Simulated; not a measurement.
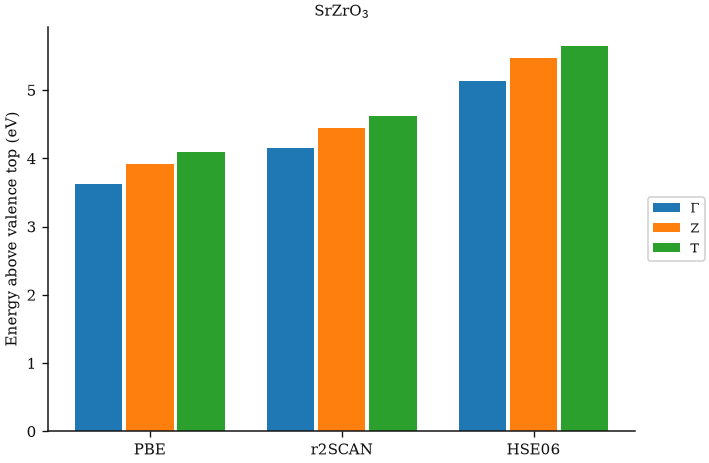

Lowest conduction level at each named k point, counted from the valence-band top at Z, by several methods on one cell of SrZrO3, space group Imma (No. 74), 10 atoms in the primitive cell, relaxed with r2SCAN; a = 5.81 Å, b = 5.81 Å, c = 5.81 Å, α = 119.82°, β = 90.49°, γ = 119.62°. All runs are without spin-orbit coupling and carry no moments. In reduced coordinates of the cell that was run, Z is (−0.5, 0.5, −0.5) and T is (0, −0.5, 0).

```
method  program  Γ (eV)  Z (eV)  T (eV)
   PBE  unnamed    3.62    3.92    4.10
r2SCAN  unnamed    4.15    4.44    4.62
 HSE06  unnamed    5.13    5.47    5.65
```

### What does PBE0 give? It was run as: PBE0, built-in PAW set, 4×4×4 k mesh, 420 eV cutoff, fixed occupations.

PBE0 keeps the long-range exact exchange that HSE06 screens off, so it lies above HSE06, here by 0.77 eV at Γ. PBE0 gives 5.90 eV at Γ, 6.23 eV at Z and 6.42 eV at T, which is +2.28 eV from PBE at Γ.

### Does PBE0 shift these levels rigidly from PBE?

The shifts are +2.28 eV at Γ, +2.31 eV at Z and +2.32 eV at T, and at points that aren't plotted +2.41 eV (R), +2.40 eV (S), +2.37 eV (W), +2.35 eV (X) and +2.34 eV (Y): over the named points that both runs hold, a spread of 0.13 eV on a mean of 2.35 eV, so one shift describes them well.

### How do the methods rank at Γ?

From low to high: PBE 3.62, r2SCAN 4.15, HSE06 5.13, PBE0 5.90 eV.

Settings. PBE: built-in PAW set, 6×6×6 k mesh, 420 eV cutoff, Fermi-Dirac smearing of 0.02 eV. r2SCAN: built-in PAW set, 6×6×6 k mesh, 500 eV cutoff, fixed occupations. HSE06: built-in PAW set, 4×4×4 k mesh, 420 eV cutoff, fixed occupations.

The cell comes from a database of computed structures, and whether it is the stable form of this composition wasn't checked. r2SCAN, HSE06 and PBE0: the PAW data sets were made with another functional. LDA, GGA and most meta-GGA functionals understate gaps. PBE0: the k mesh is thin for exact exchange. In reduced coordinates of the cell that was run, R is (0, 0, −0.5), S is (−0.5, 0, 0), W is (−0.25, −0.25, −0.25), X is (0.377, −0.377, −0.377) and Y is (−0.378, −0.378, 0.378).

Wall time of the runs with 10 atoms in the input: PBE band structure, 8 s; r2SCAN single point, 13 s; PBE0 single point, 1.8 min; HSE06 single point, 1.8 min. They ran on 4 threads of Arm Neoverse V2. Launch command: `dft run input.yaml --threads 4 --pin off --max-ram 6451MiB --backend cpu --events-out ev --progress --plain --runs-dir out`. The times give a sense of scale, and aren't a controlled comparison. The hosts were shared, so the times are rough. The program was a development build.
